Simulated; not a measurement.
System: Cd$_{19}$Te$_{18}$ (cell with a defect).

```yaml
crystal:
  lattice:
    - [7.01510, -4.05017, 7.66549]
    - [0.00000, 8.10034, 7.66549]
    - [-7.01510, -4.05017, 7.66549]
  atoms:
    - { symbol: Cd, position: [0.21932, 0.21930, 0.55038] }
    - { symbol: Cd, position: [0.88379, 0.56036, 0.56091] }
    - { symbol: Cd, position: [0.54997, 0.21925, 0.21982] }
    - { symbol: Cd, position: [0.88378, 0.22070, 0.88420] }
    - { symbol: Cd, position: [0.21930, 0.54986, 0.21985] }
    - { symbol: Cd, position: [0.56040, 0.88370, 0.56084] }
    - { symbol: Cd, position: [0.88376, 0.88364, 0.22124] }
    - { symbol: Cd, position: [0.56037, 0.56030, 0.88425] }
    - { symbol: Cd, position: [0.22079, 0.88371, 0.88425] }
    - { symbol: Cd, position: [0.60799, 0.27696, 0.60841] }
    - { symbol: Cd, position: [0.27704, 0.60790, 0.60844] }
    - { symbol: Cd, position: [0.93804, 0.27429, 0.27486] }
    - { symbol: Cd, position: [0.27442, 0.27441, 0.93841] }
    - { symbol: Cd, position: [0.60798, 0.60786, 0.27750] }
    - { symbol: Cd, position: [0.94333, 0.94330, 0.61160] }
    - { symbol: Cd, position: [0.27440, 0.93788, 0.27496] }
    - { symbol: Cd, position: [0.94333, 0.61103, 0.94385] }
    - { symbol: Cd, position: [0.61104, 0.94331, 0.94388] }
    - { symbol: Te, position: [0.34402, 0.34394, 0.67575] }
    - { symbol: Te, position: [0.01427, 0.68107, 0.68163] }
    - { symbol: Te, position: [0.67538, 0.34392, 0.34447] }
    - { symbol: Te, position: [0.00711, 0.34703, 0.00754] }
    - { symbol: Te, position: [0.34402, 0.67522, 0.34448] }
    - { symbol: Te, position: [0.68109, 0.01417, 0.68162] }
    - { symbol: Te, position: [0.00709, 0.00697, 0.34759] }
    - { symbol: Te, position: [0.68108, 0.68106, 0.01471] }
    - { symbol: Te, position: [0.34705, 0.00708, 0.00762] }
    - { symbol: Te, position: [0.73218, 0.40157, 0.73266] }
    - { symbol: Te, position: [0.40164, 0.73212, 0.73266] }
    - { symbol: Te, position: [0.05817, 0.40640, 0.40696] }
    - { symbol: Te, position: [0.40643, 0.40636, 0.05873] }
    - { symbol: Te, position: [0.73218, 0.73209, 0.40211] }
    - { symbol: Te, position: [0.06816, 0.06807, 0.73450] }
    - { symbol: Te, position: [0.40645, 0.05816, 0.40692] }
    - { symbol: Te, position: [0.06815, 0.73396, 0.06860] }
    - { symbol: Te, position: [0.73408, 0.06805, 0.06859] }
    - { symbol: Cd, position: [0.22330, 0.22327, 0.22383] }
```

Method: DFT PBE, scalar-relativistic, plane waves, PAW.

What can the converged valence pseudo-density and electron localisation function tell about the bonding?

Answer. Cd–Te (2.85 Å): ρ is about 0.33 e/Å³ halfway; the ELF is about 0.50 at the midpoint and 0.15 at its lowest between the atoms.
Cd–Te (2.87 Å): ρ at the midpoint is about 0.32 e/Å³; the ELF is about 0.50 at the midpoint and 0.15 at its lowest between the atoms.
Cd–Te (2.95 Å): ρ at the midpoint is about 0.28 e/Å³; the ELF peaks at about 0.70 in the valence shell of Te, 1.3 Å from its nucleus, and drops to about 0.15 between the two atoms.
Cd–Te (3.21 Å): the density is about 0.17 e/Å³ at the midpoint; the ELF is about 0.25 at the midpoint (no shared electron pair shows on this line).

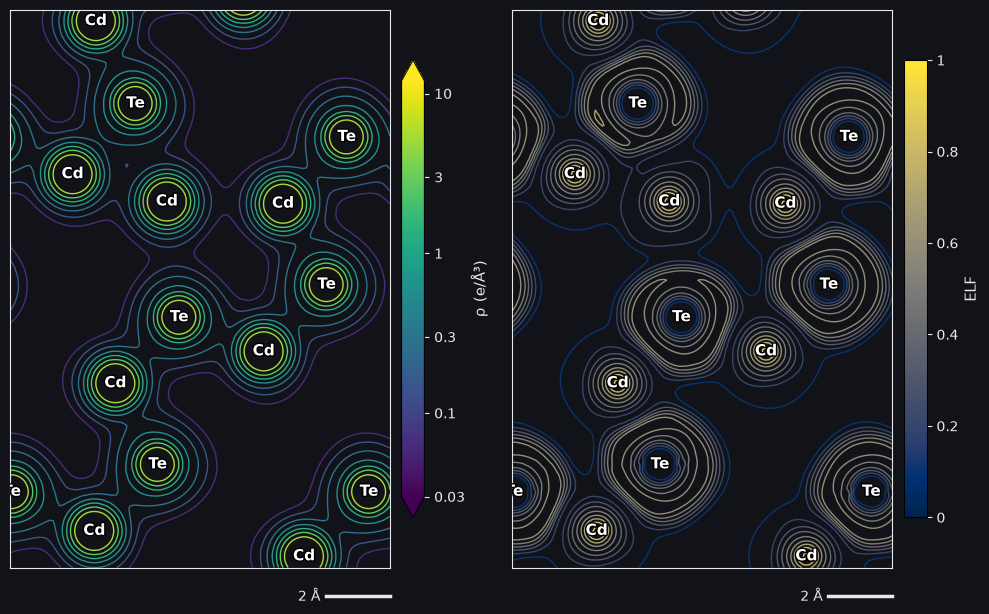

Computed valence pseudo-density and electron localisation function on the (011̄) plane of the calculation cell, in this order. 

Core electrons are frozen (PAW), and the valence fields are smoothed inside the atomic spheres.

Cost: the PBE relaxation behind this (37 atoms in its input) took 12 min on 4 threads of Intel Xeon 6975P-C (Granite Rapids), with a peak memory of 8 GiB. Command: `dft run input.yaml --threads 4 --pin off --max-ram 10240MiB --backend cpu --events-out ev --progress --plain --runs-dir out`. The host was shared, so the time is rough. The program was a development build.
